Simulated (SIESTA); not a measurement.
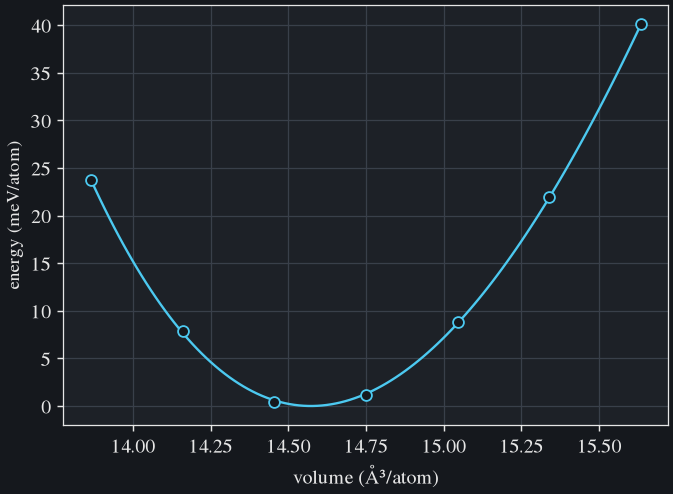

The plot gives the computed energy against volume for Pd, space group Fm-3m (No. 225).

The given structure:
```xyz
1
Lattice="0.0000 1.9465 1.9465 1.9465 0.0000 1.9465 1.9465 1.9465 0.0000" Properties=species:S:1:pos:R:3 pbc="T T T"
Pd    0.0000    0.0000    0.0000
```

How it was computed, with SIESTA 5.4.2: DFT in numerical atomic orbitals with pseudopotentials, no spin polarisation; energies at scaled volumes of the given cell, shape and fractions fixed, counted from the fit's minimum, third-order Birch-Murnaghan fit. Level: PBEsol.

```csv
setting,value
k mesh,12×12×12
occupations,Fermi–Dirac
smearing width,0.05 eV
potentials,"PseudoDojo 0.4 standard, converted to PSML, two zetas on semicore shells"
program settings,"basis DZP, mesh cutoff 800 Ry"
```

This calculation gives: equilibrium volume 14.57 Å³/atom and bulk modulus 197 GPa.

Now the level changes from PBEsol to PBE. How do these quantities change?

The equilibrium volume rises from 14.57 to 15.39 Å³/atom (+5.6 %) and the bulk modulus falls from 197 to 155 GPa (−21 %).

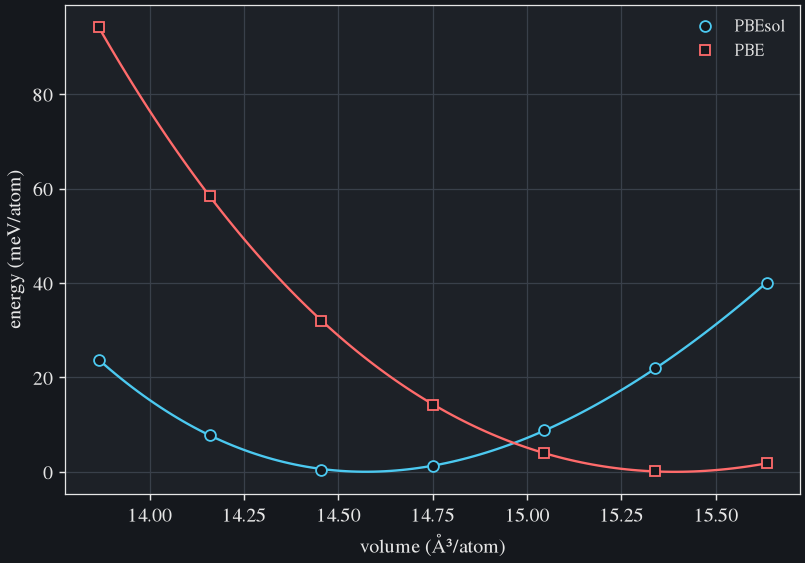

The two results together.

For both, limits of the calculation: mulliken charges mean little with such far-reaching orbitals.

V0 and the bulk modulus come from third-order Birch–Murnaghan fits.

Wall time of the runs: PBEsol single point (7 runs), 28 to 38 s each; PBE single point (7 runs), 35 to 54 s each; PBEsol equation of state, 3.9 min; PBE equation of state, 4.9 min. They ran on one thread of Arm Neoverse V1 or Arm Neoverse V2. Each time covers all that its run computed. The hosts were shared with other jobs, which can slow a run.
